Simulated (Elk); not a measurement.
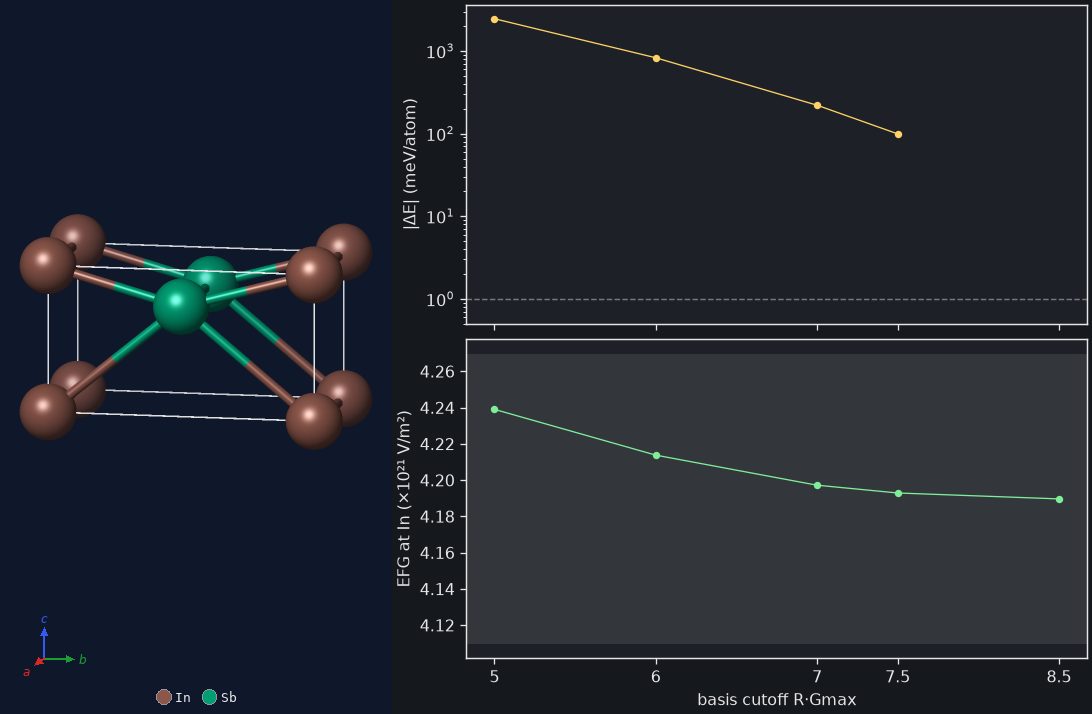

Beside the plot: the structure in its conventional cell.

Convergence test: the basis cutoff R·Gmax is varied and all else is held.
The run: InSb (Pmm2, 2 atoms in the cell), by DFT, PBE, all-electron APW+lo, Dirac cores, scalar-relativistic bands (Elk 11.2.3, patched build); smearing of 0.027 eV, 10×5×9 k-mesh.
ΔE is the total energy less its value at the largest setting, 8.5.
Dashed lines or grey bands mark the tolerance: 1 meV/atom and 0.08 ×10²¹ V/m².

Question: From which setting is the total energy converged to 1 meV/atom?

Answer: The total energy at the last setting but one, 7.5, is still more than 1 meV/atom from the largest setting's value, so the scan doesn't show it converged. It is off by 2500 meV/atom at 5, 220 meV/atom at 7 and 99 meV/atom at 7.5 (always above it). The smaller bases give higher energies, which fall towards the limit as the basis grows.

Question: And the largest field-gradient eigenvalue at In, to 0.08 ×10²¹ V/m²?

Answer: The largest field-gradient eigenvalue at In is within 0.08 ×10²¹ V/m² of the largest setting's value at every setting shown, 5 included. The largest deviation is 0.05 ×10²¹ V/m².

Timing: 5 timed runs behind this (inputs of 2 atoms) took 4.1 to 6.9 min of wall time each (median 4.9 min), on one thread (processor not recorded).
